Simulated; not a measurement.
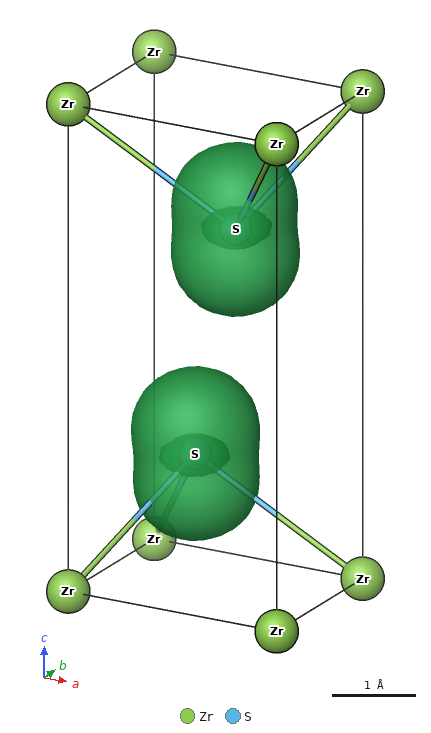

Figure. ZrS2. Density of the Kohn–Sham states from −0.6 to 0.0 eV about the valence-band maximum (the top of the valence band), scaled to one electron a cell: green surface at 0.05 1/Å³, in the conventional cell seen slightly off an axis.

Space group P-3m1. The cell comes from a database of computed structures, not from a measurement.

The calculation used DFT PBE, scalar-relativistic, plane waves, PAW.

The plotted fields are those of the smooth pseudo-waves, so they aren't physical inside the PAW spheres.

Q: What is the character of these states?

A: Projected on a minimal set of atomic orbitals (Löwdin), they are S 3p (95 %). In space (atomic cells sized by Bader volumes) the density divides as S about 95 % and Zr little.

Run times: of two timed runs behind this (inputs of 3 atoms), the shorter took 2.3 s of wall time and the longer 26 s, on 2 threads of Intel Xeon Platinum 8259CL (Skylake/Cascade Lake). The hosts were shared with other jobs. The program was a development build.
